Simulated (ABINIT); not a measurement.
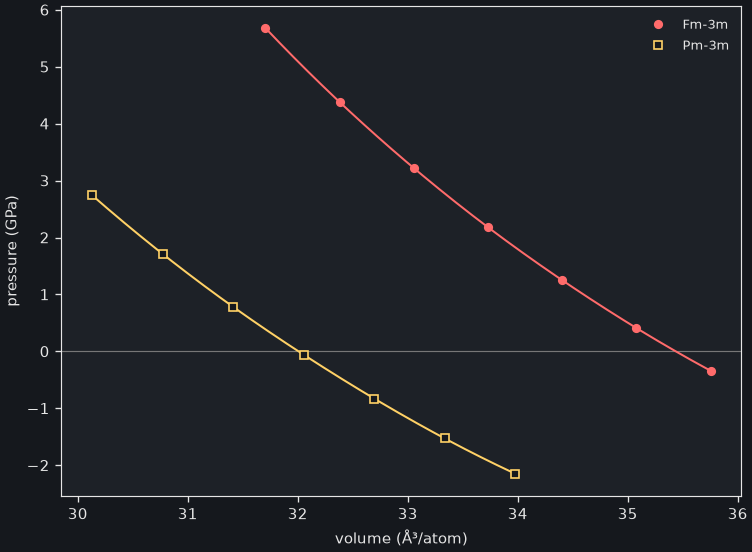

The figure shows the pressure against volume, with one curve for each structure, for TePb.

Method: plane-wave DFT, no spin polarisation; energies at scaled volumes of the given cell, shape and fractions fixed, counted from the fit's minimum, third-order Birch-Murnaghan fit (ABINIT 10.8.3). Level: PBE.

k mesh 7×7×7; occupations Fermi–Dirac; smearing width 0.05 eV.

Settings that differ: Fm-3m: wave cutoff 408 eV, potentials JTH-PAW-PBE-v2.0-sp; Pm-3m: wave cutoff 626 eV, potentials JTH-PAW-PBE-v2.0.

Tabulate the plotted points.

Fm-3m:
| volume (Å³/atom) | pressure (GPa) |
| --- | --- |
| 31.71 | 5.68 |
| 32.38 | 4.38 |
| 33.05 | 3.22 |
| 33.73 | 2.18 |
| 34.40 | 1.25 |
| 35.08 | 0.41 |
| 35.75 | −0.34 |

Pm-3m:
| volume (Å³/atom) | pressure (GPa) |
| --- | --- |
| 30.13 | 2.74 |
| 30.77 | 1.71 |
| 31.41 | 0.78 |
| 32.05 | −0.06 |
| 32.70 | −0.83 |
| 33.34 | −1.53 |
| 33.98 | −2.15 |

Note: pressures at fixed basis lie under the slope of the energies; spin-orbit coupling left out, heavy elements.

Cost: of two timed runs behind this (PBE equation of state; inputs of 2 atoms), the shorter took 41 s of wall time and the longer 97 s, on one thread of Arm Neoverse V2. Launch command: `abinit run.abi > log 2>&1`. The hosts were shared with other jobs, which can slow a run.
